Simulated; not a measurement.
**SnS2: a jump into a vacancy on the S sites**

The task, for SnS2: estimate the barrier for vacancy migration on the S sites.

Method: DFT PBEsol, scalar-relativistic, plane waves, PAW.

2 further runs of the same task are left out: 2 set aside as unsound or not needed.

### 1 The structure to begin with

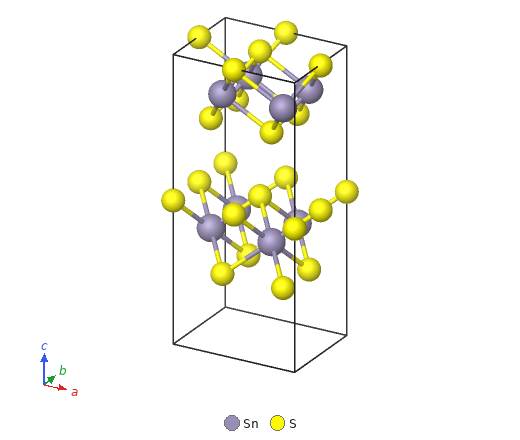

The starting structure, seen slightly off an axis (tin purple, sulfur yellow). Atoms on the faces are drawn again on the opposite ones.

The input asks for a charge of +2 e on the cell.

Coordinates:

```
CELL_PARAMETERS angstrom
3.65122 -6.32411 0.00000
-7.30245 0.00000 0.00000
0.00000 0.00000 -12.16166
ATOMIC_POSITIONS crystal
Sn 0.16667 0.33333 0.37498
Sn 0.66667 0.33333 0.37498
Sn 0.16667 0.83333 0.37498
Sn 0.66667 0.83333 0.37498
Sn 0.33333 0.16667 0.87498
Sn 0.83333 0.16667 0.87498
Sn 0.33333 0.66667 0.87498
Sn 0.83333 0.66667 0.87498
S 0.33333 0.16667 0.25383
S 0.83333 0.16667 0.25383
S 0.33333 0.66667 0.25383
S 0.83333 0.66667 0.25383
S 0.16667 0.33333 0.75383
S 0.66667 0.33333 0.75383
S 0.16667 0.83333 0.75383
S 0.66667 0.83333 0.75383
S 0.50000 0.00000 0.99619
S 0.00000 0.50000 0.99619
S 0.50000 0.50000 0.99619
S 0.50000 0.50000 0.49619
S 0.00000 0.50000 0.49619
S 0.50000 0.00000 0.49619
S 0.00000 0.00000 0.49619
```

It goes back to an entry of the Materials Project, which need not be the stable form.

It is built from the cell relaxed beforehand with the same method (23.40 Å³/atom).

### 2 Setting up the jump

The supercell lacks one S atom, at fractional position (0.000, 0.000, 0.996), and holds 23 atoms and a charge of +2 e on a uniform background. Atom 13 (S), 3.62 Å away, is to jump into the empty site. The cell is fixed.

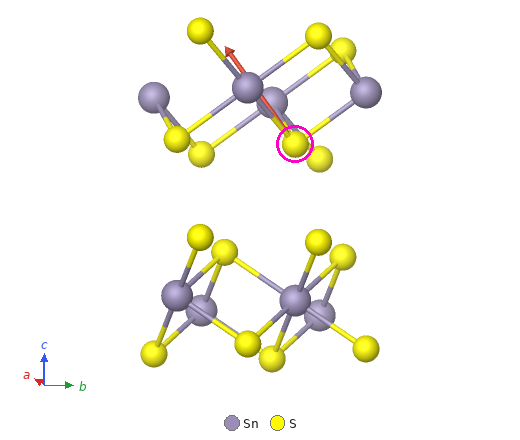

The start: atom 13 is ringed, and the arrow points to the vacancy. Each atom of the cell is drawn once, at one copy chosen for all pictures, so bonds across the cell's faces may be missing.

### 3 Relaxing around the vacancy

input.yaml reads:

```yaml
crystal:
  lattice:
    - [3.6512249347, -6.3241070968, 0.0]
    - [-7.3024498695, 1.0e-10, 0.0]
    - [0.0, 0.0, -12.1616564084]
  atoms:
    - { symbol: Sn, position: [0.1666666667, 0.3333333333, 0.3749804198] }
    - { symbol: Sn, position: [0.6666666667, 0.3333333333, 0.3749804198] }
    - { symbol: Sn, position: [0.1666666667, 0.8333333333, 0.3749804198] }
    - { symbol: Sn, position: [0.6666666667, 0.8333333333, 0.3749804198] }
    - { symbol: Sn, position: [0.3333333333, 0.1666666667, 0.8749804198] }
    - { symbol: Sn, position: [0.8333333333, 0.1666666667, 0.8749804198] }
    - { symbol: Sn, position: [0.3333333333, 0.6666666667, 0.8749804198] }
    - { symbol: Sn, position: [0.8333333333, 0.6666666667, 0.8749804198] }
    - { symbol: S, position: [0.3333333333, 0.1666666667, 0.2538302146] }
    - { symbol: S, position: [0.8333333333, 0.1666666667, 0.2538302146] }
    - { symbol: S, position: [0.3333333333, 0.6666666667, 0.2538302146] }
    - { symbol: S, position: [0.8333333333, 0.6666666667, 0.2538302146] }
    - { symbol: S, position: [0.1666666667, 0.3333333333, 0.7538302146] }
    - { symbol: S, position: [0.6666666667, 0.3333333333, 0.7538302146] }
    - { symbol: S, position: [0.1666666667, 0.8333333333, 0.7538302146] }
    - { symbol: S, position: [0.6666666667, 0.8333333333, 0.7538302146] }
    - { symbol: S, position: [0.5, 0.0, 0.9961873656] }
    - { symbol: S, position: [0.0, 0.5, 0.9961873656] }
    - { symbol: S, position: [0.5, 0.5, 0.9961873656] }
    - { symbol: S, position: [0.5, 0.5, 0.4961873656] }
    - { symbol: S, position: [1.0, 0.5, 0.4961873656] }
    - { symbol: S, position: [0.5, 1.0, 0.4961873656] }
    - { symbol: S, position: [1.0, 1.0, 0.4961873656] }
total_charge: 2
basis:
  ecutwfc: 420
kpoints:
  mp_grid: { grid: [6, 6, 2] }
hamiltonian:
  xc: pbesol
scf:
  occupations: { method: gaussian, width: 0.05 }
output:
  forces: true
  stress: true
  eigenvalues: true
  write_density: true
  write_potential: true
  elf: true
  volumetric_format: npy
relax:
  adjacent_minimum: "off"
  f_tol: 0.02
  max_steps: 50
```

On the command line:

```console
dft run input.yaml --threads 4 --pin off --max-ram 9216MiB --backend cpu --events-out ev --progress --plain --runs-dir out
```

Output:

```text
Warning: output.stress: scf.convergence.dr2_threshold = 1e-7 eV (the SCF's general default) is looser than the 2.3e-9 eV advised for a printed stress (1e-10 eV for each atom of the cell: 23). What an SCF threshold leaves in a stress goes as its square root, and in the free energy as the threshold itself, and one threshold admits the most on a small cell: of the crystals measured, under no hybrid functional and no lock of the moments, on runs that ended without the residual-converged pass, on stresses that held no estimate of that error, the worst erred by over 100 MPa in a component at 1e-7 eV an atom and by under 5 at 1e-10. Every solve of this run answers to scf.convergence.dr2_threshold, and the tensor of one is reported: a single SCF on the reported geometry and on this run's grids (its basis.xc_grid and basis.ecutrho_ratio typed), with scf.convergence.dr2_threshold at 2.3e-9 eV or tighter, prints it and tightens no other solve. Else set scf.convergence.dr2_threshold to 2.3e-9 eV or tighter. The threshold is an SCF's pass mark: one that does not reach it within its budget of iterations ends unconverged, or closes short of it on a stop that the run arms, and scf.convergence.dr2_threshold's page says what that costs each kind of run
Warning: RAYON_NUM_THREADS=4 ignored (pool sized by the plan → 4); use --threads N
Engine: dft, x86_64-unknown-linux-gnu
Pseudopotentials: kind: paw
Pseudopotential: Sn, paw, valence charge 14, recommended cutoff 420 eV (normal), Sn.paw
Pseudopotential: S, paw, valence charge 6, recommended cutoff 420 eV (normal), S.paw
Functional definition: PBEsol
  exchange = pbesol_x
  correlation = pbesol_c
Crystal: 23 atoms, lattice volume = 561.643 Å³
Basis set: ecut = 420 eV, 10937 PW (Γ), exchange–correlation on 100×100×180 points (8 copies of the dense FFT grid, shifted against one another)
Bands: 123, of which v1, the nominal top of the filled ones, is band 100 counted from 1 (99 counted from 0)
Symmetry: 6 space group operations
Space group: P3m1 (ITA 156), of the structure as read, at distance tolerance 8.3e-5 Å
k-points: 14 of 72 (time reversal used)
Non-local potential: Sn, projectors of the file, l = 0: 2, l = 1: 2, l = 2: 2, l = 3: 2
Non-local potential: S, projectors of the file, l = 0: 2, l = 1: 2, l = 2: 2
PAW form: soft (Blöchl's): semilocal exchange-correlation on the pseudo side does not see the compensation charge
PAW frozen core: Sn, regenerated for the run's functional, and the local potential with it (the file was generated under x = pbe(κ = 0.804, μ = 0.2195149727645171), c = pbe(β = 0.06672455060314922))
PAW frozen core: S, regenerated for the run's functional, and the local potential with it (the file was generated under x = pbe(κ = 0.804, μ = 0.2195149727645171), c = pbe(β = 0.06672455060314922))
PAW one-centre angular grid: Sn, 590 points (default); XC on 64 Gauss nodes
PAW one-centre angular grid: S, 110 points (default); XC on 64 Gauss nodes
Initial density: superposition of atomic densities (neutral atoms scaled as one to the charged cell's electrons: chi_scale 0, normalization atom), corrected by the library's trained network
Initial wavefunctions: pseudopotential atomic-orbital guess
Functional: x = pbesol(κ = 0.804, μ = 0.12345679012345678), c = pbesol(β = 0.046)
SCF iter   1: F=—  HF=-60894.007359 eV  |F-HF|=—  |Δ(HF+E_count)|=         —  Δρ=1.82e-2  dr2=6.75e0  ethr=1.77e-3  ⟨swp⟩=6.9  Hψ=7292  notcnv=0  defer=88
preconditioner: auto → Resta (q_TF=auto, 2.297 Å⁻¹)  ε∞=3.0  [insulator: Δε(μ)=0.137 eV  Ē_g=15.821 eV  σ=0.050 eV  W_gap=0.92  n_scr=122 (ndim 8)  ℏωp=22.2 eV  f_vac=0.057  D(μ)=0.28/eV (n_scr^D=0)  ε∞_Penn≈3.0]
SCF iter   2: F=—  HF=-60892.353471 eV  |F-HF|=—  |Δ(HF+E_count)|=    1.65e0  Δρ=6.18e-3  dr2=1.13e0  ethr=1.77e-3  ⟨swp⟩=3.8  Hψ=3475  notcnv=0  defer=221
preconditioner: auto → LDOS  [metal: Δε(μ)=0.014 eV  Ē_g=15.413 eV  σ=0.050 eV  W_gap=0.15  n_scr=122 (ndim 8)  ℏωp=22.2 eV  f_vac=0.057  D(μ)=10.38/eV (n_scr^D=54)  β→1.0]
SCF iter   3: F=—  HF=-60892.194108 eV  |F-HF|=—  |Δ(HF+E_count)|=   1.59e-1  Δρ=2.90e-3  dr2=1.22e-1  ethr=5.65e-4  ⟨swp⟩=2.6  Hψ=2594  notcnv=0  defer=204
SCF iter   4: F=—  HF=-60892.169385 eV  |F-HF|=—  |Δ(HF+E_count)|=   2.47e-2  Δρ=1.32e-3  dr2=2.88e-2  ethr=6.10e-5  ⟨swp⟩=2.7  Hψ=3084  notcnv=0  defer=204
SCF iter   5: F=—  HF=-60892.162661 eV  |F-HF|=—  |Δ(HF+E_count)|=   6.72e-3  Δρ=4.62e-4  dr2=3.44e-3  ethr=1.44e-5  ⟨swp⟩=2.0  Hψ=2234  notcnv=0  defer=204
SCF iter   6: F=—  HF=-60892.162190 eV  |F-HF|=—  |Δ(HF+E_count)|=   4.71e-4  Δρ=2.50e-4  dr2=1.26e-3  ethr=1.72e-6  ⟨swp⟩=2.0  Hψ=2332  notcnv=0  defer=204
SCF iter   7: F=—  HF=-60892.162220 eV  |F-HF|=—  |Δ(HF+E_count)|=   3.05e-5  Δρ=1.31e-4  dr2=3.41e-4  ethr=6.28e-7  ⟨swp⟩=2.0  Hψ=2233  notcnv=0  defer=204
SCF iter   8: F=—  HF=-60892.162237 eV  |F-HF|=—  |Δ(HF+E_count)|=   1.72e-5  Δρ=7.38e-5  dr2=1.61e-4  ethr=1.71e-7  ⟨swp⟩=2.0  Hψ=2179  notcnv=0  defer=204
SCF iter   9: F=—  HF=-60892.162222 eV  |F-HF|=—  |Δ(HF+E_count)|=   1.60e-5  Δρ=4.44e-5  dr2=4.62e-5  ethr=8.07e-8  ⟨swp⟩=2.0  Hψ=2022  notcnv=0  defer=204
SCF iter  10: F=—  HF=-60892.162220 eV  |F-HF|=—  |Δ(HF+E_count)|=   1.87e-6  Δρ=2.42e-5  dr2=1.73e-5  ethr=2.31e-8  ⟨swp⟩=2.1  Hψ=1808  notcnv=0  defer=204
SCF iter  11: F=-60892.162216 eV  HF=-60892.162219 eV  |F-HF|=2.63e-6  |Δ(HF+E_count)|=   8.62e-7  Δρ=1.14e-5  dr2=3.52e-6  ethr=5.00e-9  ⟨swp⟩=19.6  Hψ=17243  notcnv=0
SCF 1 converged in 11 iterations: F = -60892.162216 eV  dr2 = 3.52e-6
relax step   1: F+E_penalty+E_count = -60892.16221615 eV  Δ(F+E_penalty+E_count) = +0.000e0 eV  max|allowed force component| = 1.320e0 eV/Å  Δτ_max = 0.0000 Å  (11 SCF iters, dr2 threshold 1.00e-5 eV, accepted)
[... from here on, the SCF cycles and remarks between the steps are left out ...]
relax step   2: F+E_penalty+E_count = -60892.54993156 eV  Δ(F+E_penalty+E_count) = -3.877e-1 eV  max|allowed force component| = 9.559e-1 eV/Å  Δτ_max = 0.1948 Å  (8 SCF iters, dr2 threshold 1.00e-4 eV, accepted)
relax step   3: F+E_penalty+E_count = -60892.65138844 eV  Δ(F+E_penalty+E_count) = -1.015e-1 eV  max|allowed force component| = 2.735e-1 eV/Å  Δτ_max = 0.1062 Å  (8 SCF iters, dr2 threshold 5.71e-5 eV, accepted)
relax step   4: F+E_penalty+E_count = -60892.68320822 eV  Δ(F+E_penalty+E_count) = -3.182e-2 eV  max|allowed force component| = 1.483e-1 eV/Å  Δτ_max = 0.1625 Å  (8 SCF iters, dr2 threshold 6.13e-6 eV, accepted)
relax step   5: F+E_penalty+E_count = -60892.68688835 eV  Δ(F+E_penalty+E_count) = -3.680e-3 eV  max|allowed force component| = 2.446e-1 eV/Å  Δτ_max = 0.1129 Å  (8 SCF iters, dr2 threshold 1.80e-6 eV, accepted)
relax step   6: F+E_penalty+E_count = -60892.66523598 eV  Δ(F+E_penalty+E_count) = +2.165e-2 eV  max|allowed force component| = 2.464e-1 eV/Å  Δτ_max = 0.0894 Å  (7 SCF iters, dr2 threshold 1.76e-5 eV, rejected (line search))
relax step   7: F+E_penalty+E_count = -60892.69717662 eV  Δ(F+E_penalty+E_count) = -1.029e-2 eV  max|allowed force component| = 4.565e-2 eV/Å  Δτ_max = 0.0447 Å  (9 SCF iters, accepted)
relax step   8: F+E_penalty+E_count = -60892.69764293 eV  Δ(F+E_penalty+E_count) = -4.663e-4 eV  max|allowed force component| = 2.398e-3 eV/Å  Δτ_max = 0.0110 Å  (7 SCF iters, accepted)
WARN: The input density's exchange-correlation potential varies sharply where the density is thin. Do not read a vacuum level from v_tot or v_xc, or from such a field of the output density. On a cell that repeats whose density bears no net charge and no dipole along the vacuum's axis use v_es (v_loc + v_h of the components); under efield.dipole_correction with no amplitude use v_es + v_field, which holds any external_charges[].barrier, or the levels of the report's work_function block, which leave it out; under a non-zero efield.amplitude the vacuum is tilted and has no level; on a cell that repeats and bears such a dipole with no correction it is tilted too, and efield.dipole_correction with no amplitude gives each side of its ramp a level where efield: is served; in a cell that repeats whose density bears a net charge (total_charge, or a fill off its count) it is curved and has none; of a slab under crystal.periodic whose density bears no net charge use v_es, which has a level on each side, short of where the two are joined; of another it falls or rises all the way out and has none; of a slab beside external_charges read slab_vacuum_level instead, which it has where they leave it neutral. The grid or the basis barely resolves most such structure, and the values can differ between equally converged runs; as a rule a tighter scf.convergence.dr2_threshold does not remove it. Where the density itself ripples (under the LDA too) a higher basis.ecutwfc lessens it. The files hold the spikes' plane waves up to the density's cutoff. Files: v_tot and the like, and their columns of v_z.tsv (output.write_potential); v_xc and the like, and their columns of v_comp_z.tsv (output.write_potential_components); where files of the output density stand in their place, no point of their own thin density is over the threshold below, and this is of outcome.potential() and, of a run that writes arrays (npy), the arrays of these names. Measured: with its Gaussian average of σ = 0.25 Å subtracted twice, the exchange-correlation potential is over 0.1 eV at 14 of the grid points where the equally averaged density (valence and model cores) is under 1e-3 e/Å³, and 1.88 eV at the most among them, at an averaged density of 9.7e-4 e/Å³. See output.write_potential in the manual, Limitations
SCF converged after 7 iterations
Free energy (F): -60892.697643 eV
Harris-Foulkes:  -60892.697643 eV  (|F-HF|=2.02e-8)
Internal energy: -60892.695691 eV  (E = F + TS)
E sigma→0 (E₀):  -60892.696667 eV
Entropy (-TS):   -0.001952 eV (-0.085 meV/atom)
Fermi energy:    6.078380 eV
--- Per-component energies (eV) ---
  E_band       = -1141.910226
  E_kinetic    = 3068.480685
  E_local      = -15027.227196  (includes V_loc(G=0)·N_el)
  E_nonlocal   = 201.370686
  E_hartree    = 7819.323372
  E_xc         = -4439.325127
  E_vxc        = -2042.094731  (∫ρ·V_xc dr)
  E_paw        = -41326.853388  (= ΣΔE_a)
  E_vpaw       = -2981.080979  (= ΣTr[D̂ρ^β])
  E_aug_tail   = 0.000019  (compensation charges beyond the density's cutoff)
  E_ewald      = -11191.672701
  E_core_change = 3.207958  (= ΣΔE_core)
  E_smearing   = -0.001952  (= −TS)
  E_closure    = 0.000000  (closes the sum)
  E_deformation_potential = 24.919002  (in the stress; not in F)
  Σ components = -60892.697643   (vs F -60892.697643, Δ=0.00e0)
--- Forces (eV/Å), atoms counted from 1 ---
  atom   1  Sn    -0.00168596    -0.00097339     0.00230164
  atom   2  Sn    -0.00000000    -0.00000000     0.00072580
  atom   3  Sn     0.00168596    -0.00097339     0.00230164
  atom   4  Sn     0.00000000     0.00194678     0.00230164
  atom   5  Sn    -0.00000000    -0.00132712    -0.00023562
  atom   6  Sn    -0.00114932     0.00066356    -0.00023562
  atom   7  Sn    -0.00000000    -0.00000000    -0.00240183
  atom   8  Sn     0.00114932     0.00066356    -0.00023562
  atom   9  S      0.00000000     0.00009441     0.00047882
  atom  10  S      0.00008177    -0.00004721     0.00047882
  atom  11  S      0.00000000     0.00000000     0.00153072
  atom  12  S     -0.00008177    -0.00004721     0.00047882
  atom  13  S     -0.00196238    -0.00113298    -0.00152267
  atom  14  S     -0.00000000    -0.00000000    -0.00135287
  atom  15  S      0.00196238    -0.00113298    -0.00152267
  atom  16  S      0.00000000     0.00226596    -0.00152267
  atom  17  S     -0.00028426    -0.00016412     0.00015375
  atom  18  S      0.00000000     0.00032823     0.00015375
  atom  19  S      0.00028426    -0.00016412     0.00015375
  atom  20  S      0.00026970    -0.00015571     0.00000935
  atom  21  S      0.00000000     0.00031142     0.00000935
  atom  22  S     -0.00026970    -0.00015571     0.00000935
  atom  23  S     -0.00000000     0.00000000    -0.00214686
  max |Σ_I F_I| component: 8.92e-5 eV/Å
--- Stress (GPa, compression-positive) ---
        1.357284      -0.000000      -0.000000
       -0.000000       1.357284      -0.000000
       -0.000000      -0.000000      -0.518661
  P = ⅓ Tr σ = 0.7320 GPa (7.320 kbar)
--- Band table (eV; the first three rows and the last of 14) ---
  k-point 0: bands = ["-16.0387", "-15.9577", "-15.9577", "-15.9343", "-15.9343", "-15.9116", "-15.8751", "-15.8751", "-15.8485", "-15.8293", "-15.8293", "-15.8143", "-15.8095", "-15.7899", "-15.7899", "-15.6519", "-15.6519", "-15.5884", "-15.5884", "-15.5827", "-14.6630", "-14.6630", "-14.6482", "-14.5769", "-14.5769", "-14.5508", "-14.5508", "-14.5388", "-14.5359", "-14.5359", "-14.5331", "-14.5230", "-14.4968", "-14.4968", "-14.4773", "-14.4696", "-14.4696", "-14.4564", "-14.4564", "-14.4559", "-8.6962", "-7.4905", "-6.9293", "-6.8853", "-6.8526", "-6.8526", "-6.2618", "-6.2618", "-5.6949", "-5.6113", "-5.6113", "-5.6076", "-5.0458", "-5.0458", "-5.0271", "-2.0748", "-1.8537", "-1.8537", "-0.7470", "-0.7296", "-0.7296", "-0.3867", "0.5151", "0.8490", "0.8490", "1.1945", "1.5093", "1.5983", "1.5983", "2.4444", "2.6902", "2.7210", "2.7210", "2.8899", "2.8899", "3.5618", "3.7691", "3.7691", "3.7807", "3.8030", "3.8030", "3.9020", "4.1823", "4.1823", "4.3836", "4.3836", "4.5752", "4.6587", "4.6587", "5.4409", "5.4575", "5.4575", "5.4778", "5.5488", "5.5488", "5.7626", "5.7626", "5.7645", "5.9310", "5.9310", "6.0548", "6.5938", "6.5938", "6.7383", "7.4567", "7.5600", "7.5600", "7.9922", "8.7147", "8.8966", "9.6338", "9.6338", "9.8328", "10.0125", "10.0125", "10.4128", "10.4948", "10.4948", "10.8739", "10.8739", "10.9051", "11.3760", "11.3760"]
[... 3 lines left out ...]
--- Relaxed structure (8 steps of the walk, 7 accepted, 0 SCFs on fresh bases) ---
  F+E_penalty+E_count = -60892.69764293 eV   max|allowed force component| = 2.398e-3 eV/Å
  atoms:
    - { symbol: Sn, position: [0.16609260301109843, 0.332185206022197, 0.39224474461993997] }
    - { symbol: Sn, position: [0.666666666666667, 0.33333333333333337, 0.3949948050148149] }
    - { symbol: Sn, position: [0.16609260301109852, 0.8339073969889017, 0.39224474461993997] }
    - { symbol: Sn, position: [0.6678147939778034, 0.8339073969889018, 0.39224474461993997] }
    - { symbol: Sn, position: [0.3578672597339627, 0.17893362986698133, 0.8460614055620964] }
    - { symbol: Sn, position: [0.8210663701330189, 0.17893362986698133, 0.8460614055620964] }
    - { symbol: Sn, position: [0.33333333333333337, 0.6666666666666667, 0.8628821715072966] }
    - { symbol: Sn, position: [0.8210663701330188, 0.6421327402660374, 0.8460614055620964] }
    - { symbol: S, position: [0.33617627796641825, 0.1680881389832091, 0.2736619595900545] }
    - { symbol: S, position: [0.831911861016791, 0.16808813898320904, 0.2736619595900545] }
    - { symbol: S, position: [0.33333333333333337, 0.6666666666666667, 0.273395710941219] }
    - { symbol: S, position: [0.8319118610167912, 0.663823722033582, 0.2736619595900545] }
    - { symbol: S, position: [0.16312340939537703, 0.32624681879075407, 0.7398306443708009] }
    - { symbol: S, position: [0.666666666666667, 0.33333333333333337, 0.7174672208666757] }
    - { symbol: S, position: [0.16312340939537698, 0.8368765906046229, 0.7398306443708009] }
    - { symbol: S, position: [0.6737531812092462, 0.8368765906046232, 0.7398306443708009] }
    - { symbol: S, position: [0.5032623933318331, 0.006524786663665849, 0.9788820864155532] }
    - { symbol: S, position: [-0.006524786663665891, 0.49673760666816713, 0.9788820864155532] }
    - { symbol: S, position: [0.5032623933318331, 0.49673760666816713, 0.9788820864155532] }
    - { symbol: S, position: [0.49827420844480275, 0.5017257915551974, 0.5163815233471394] }
    - { symbol: S, position: [1.003451583110395, 0.5017257915551974, 0.5163815233471394] }
    - { symbol: S, position: [0.4982742084448028, 0.9965484168896056, 0.5163815233471394] }
    - { symbol: S, position: [1.0000000000000002, 1.0, 0.5138696343532403] }
```

Wall time 2.1 min (4 threads of Intel Xeon 6975P-C (Granite Rapids), shared host); peak memory 2 GiB.

Step by step:

```
step  E - E(step 1) (eV/cell)  largest force component (eV/Å)
   1                   0.0000                          1.3201
   2                  -0.3877                          0.9559
   3                  -0.4892                          0.2735
   4                  -0.5210                          0.1483
   5                  -0.5247                          0.2446
   6                  -0.5030                          0.2464
   7                  -0.5350                          0.0457
   8                  -0.5354                          0.0024
```

Step 1 is the start. Step 6 was tried and not accepted.

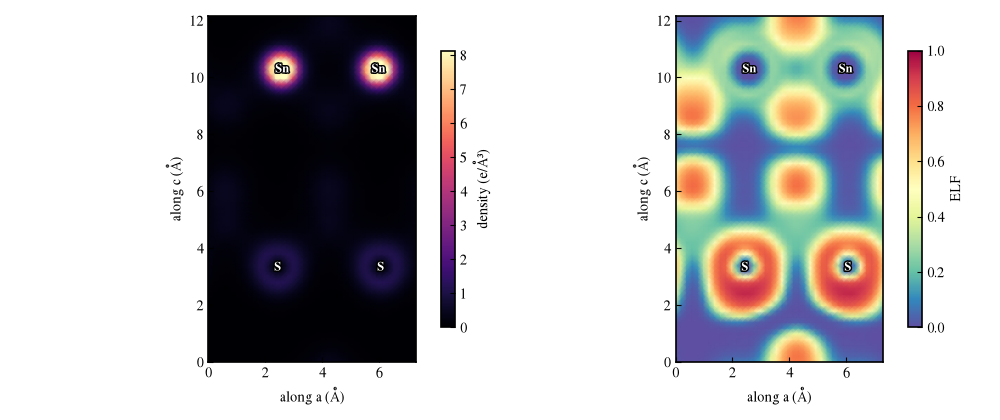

Density (left) and ELF (right) in a lattice plane of the grid's cell (edges 7.30 and 12.16 Å, at 0.168 of the third edge), which holds Sn and S. Only atoms in the plane are labelled; the density scale stops at 8.14 e/Å³. Both are smooth fields of the valence electrons: close to the nuclei they are not physical.

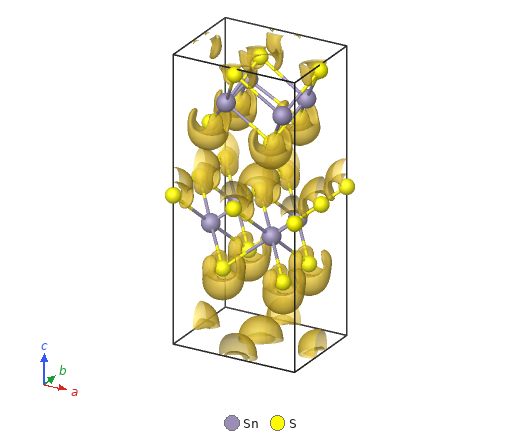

Surface of ELF = 0.85, drawn in one cell.

Outside the cores ELF peaks at 0.94 beside S, off the lines to its neighbours, 0.9 Å from S; 0.92 in the shell around S, 0.8 Å from S; 0.88 on the S–Sn line, 0.8 Å from S.

[end of part 1 of 4]
